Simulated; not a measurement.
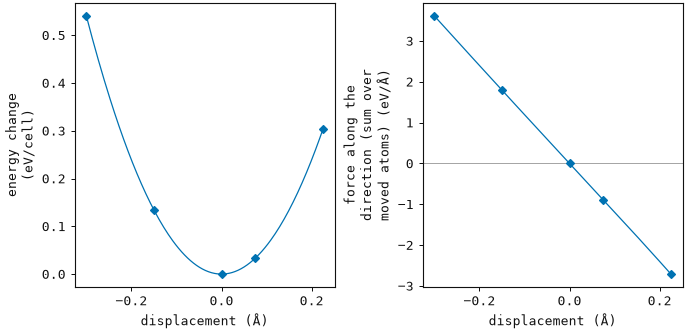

Plotted: energy change and force along the direction (sum over moved atoms) against displacement for Fe₇Co, space group Im-3m (No. 229).

Structure:
```yaml
crystal:
  lattice:
    - [-2.79477, 2.79477, 2.79477]
    - [2.79477, -2.79477, 2.79477]
    - [2.79477, 2.79477, -2.79477]
  atoms:
    - { symbol: Fe, position: [0.00000, 0.50000, 0.50000] }
    - { symbol: Fe, position: [0.50000, 0.50000, 0.00000] }
    - { symbol: Fe, position: [0.50000, 0.00000, 0.50000] }
    - { symbol: Fe, position: [0.00000, 0.00000, 0.50000] }
    - { symbol: Fe, position: [0.00000, 0.50000, 0.00000] }
    - { symbol: Fe, position: [0.50000, 0.00000, 0.00000] }
    - { symbol: Fe, position: [0.50000, 0.50000, 0.50000] }
    - { symbol: Co, position: [0.00000, 0.00000, 0.00000] }
```

Method: all atoms of one element of a crystal moved along a line, all else fixed, by plane-wave density functional theory with PAW datasets, free energies less that of the undisturbed cell; scalar-relativistic. Level: PBEsol, collinear spin.

- wave cutoff: 420 eV
- k mesh: 10×10×10
- occupations: Gaussian
- smearing width: 0.15 eV
- k shift: (0, 0, 0) (mesh steps)
- start: relaxed
- moved element: Co
- direction: (−1, 0, 0) (Cartesian unit vector)

Q: Is the given structure stable along this path?

A: Yes: the energy rises on both sides of the starting structure, which is therefore a minimum along this path.

Q: How does the force along the direction (sum over moved atoms) vary with displacement?

A: It falls from 3.61 eV/Å at displacement −0.300 Å to −2.71 eV/Å at 0.225 Å, and changes sign near 0.00 Å.

Note: state may not be the lowest.

Cost: 5 of the runs behind this (PBEsol single point; inputs of 8 atoms) took 27 to 90 s of wall time each (median 86 s), on 2 threads of Intel Xeon 6975P-C (Granite Rapids). Launch command: `dft run input.yaml --threads 2 --pin off --max-ram 5120MiB --backend cpu --events-out ev --progress --plain --runs-dir out`. The hosts were shared, and the program was a development build.
